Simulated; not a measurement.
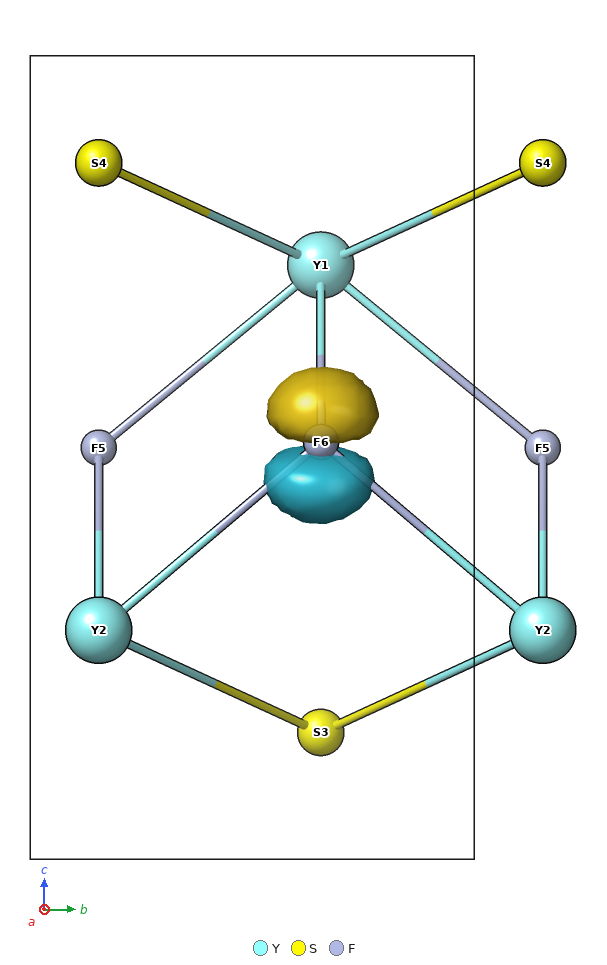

YSF: one atom of the 6-atom cell (and its periodic copies) was moved a little. Density after less density before, yellow at +0.4 and cyan at −0.4 e/Å³, seen along the a axis; cell a = 3.77 Å, b = 3.77 Å, c = 6.83 Å, α = 90.00°, β = 90.00°, γ = 90.00°. The lobes lie largely inside the PAW sphere, where the density is a smoothed one.

Space group P4/nmm. The cell comes from a database of computed structures, not from a measurement.

The calculation used an electronic-structure code, DFT r2SCAN, scalar-relativistic, plane waves, PAW.

Q: Which atom moved, and which way?

A: F6 moved towards the yellow lobe, upwards in the picture. In the run the shift was 0.05 Å along [1 0 2] in the axes of the cell drawn.

Q: What restoring force does the calculation give for this move?

A: The force on it changes by 0.30 eV/Å along the move, against it: a stiffness of about 6 eV/Å² for this sublattice shift.

Run times: of two timed runs behind this (inputs of 6 atoms), the shorter took 43 s of wall time and the longer 99 s, on 2 threads of Arm Neoverse N1. The hosts were shared, and the program was a development build.
